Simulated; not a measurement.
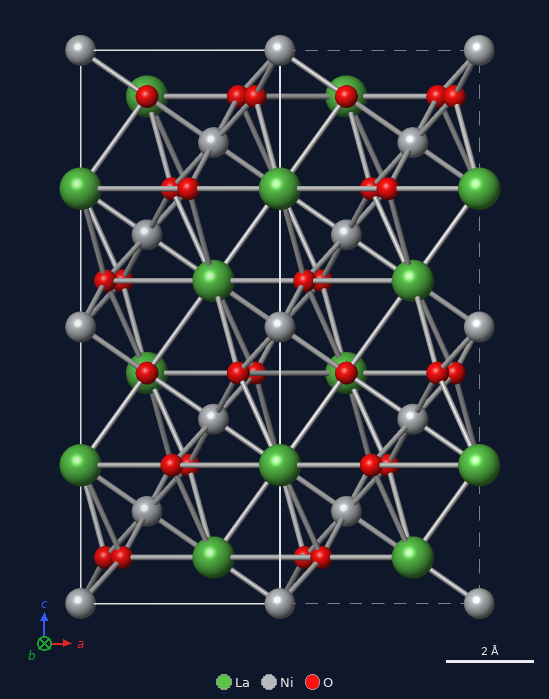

View along the b axis, drawn as a ball-and-stick model. 2×2×1 cells are drawn; the solid outline is the conventional unit cell.

Cell parameters: a = 5.344 Å, b = 5.344 Å, c = 12.844 Å, α = 90.00°, β = 90.00°, γ = 120.00°.

The composition is LaNiO3.

**To which lattice type does it belong?**

Rhombohedral (trigonal R) lattice; the crystal system is trigonal.

**What lies around O?**

Each O has four La and two Ni in a distorted octahedral arrangement (about 2.4 to 2.9 Å to La, 1.9 Å to Ni).

**What kind of network do the bonds form?**

The bonds build a three-dimensional framework.

Origin of the cell: a structure based on an entry of the Materials Project. The geometry comes from a coarse first relaxation with DFT LDA, scalar-relativistic, plane waves, PAW.

Cost: a run of the LDA cell relaxation behind this (10 atoms in its input) took 19 s on 8 threads of AMD EPYC 9R45 (Zen 5), with a peak memory of 0.92 GiB. The host was shared, so the time is rough. The program was a development build.
